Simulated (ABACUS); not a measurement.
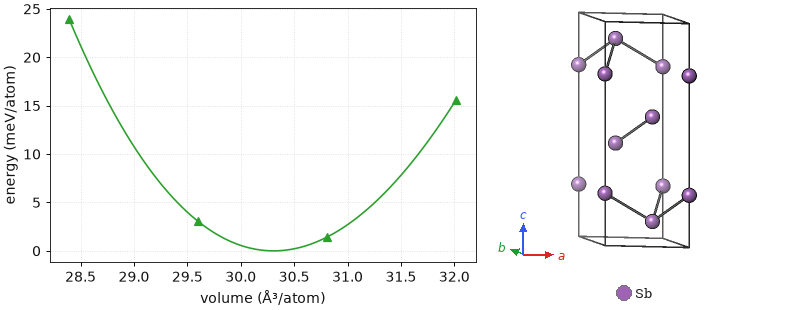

The figure shows the energy against volume for Sb, space group R-3m (No. 166). The conventional cell is drawn beside the plot.

Starting cell:
```
CELL_PARAMETERS angstrom
2.15420 1.24373 3.75800
-2.15420 1.24373 3.75800
0.00000 -2.48746 3.75800
ATOMIC_POSITIONS crystal
Sb 0.76651 0.76651 0.76651
Sb 0.23349 0.23349 0.23349
```

Calculation (ABACUS 3.10.1): DFT in plane waves or numerical atomic orbitals with pseudopotentials, no spin polarisation; energies at scaled volumes of the given cell, shape and fractions fixed, counted from the fit's minimum, third-order Birch-Murnaghan fit. Level: PBEsol.

k mesh 6×6×6; occupations Fermi–Dirac; smearing width 0.05 eV; potentials PseudoDojo NC SR 0.4 PBEsol stringent; wave cutoff 1361 eV; density cutoff 5442 eV; program settings basis pw.

From this curve and the settings, what does the calculation give for the pressure at the same points?

The pressure falls from 4.19 GPa at volume 28.39 Å³/atom to −2.83 GPa at 32.02 Å³/atom, and changes sign near 30.3 Å³/atom.

```tsv
volume (Å³/atom)	pressure (GPa)
28.39	4.19
29.60	1.35
30.81	-0.95
32.02	-2.83
```

Limits of the calculation: the atomic fractions, and in a volume scan the shape, are frozen while scaling, which makes layered, chain and framework solids too stiff.

Time and hardware: 5 timed runs behind this (PBEsol equation of state; inputs of 2 atoms) needed 22 to 98 s of wall time each (median 26 s), on 4 MPI ranks of AMD EPYC 7R43 (Zen 3). Launch command: `OMP_NUM_THREADS=1 mpirun -np 4 abacus > log`. The hosts were shared, so the times are rough.
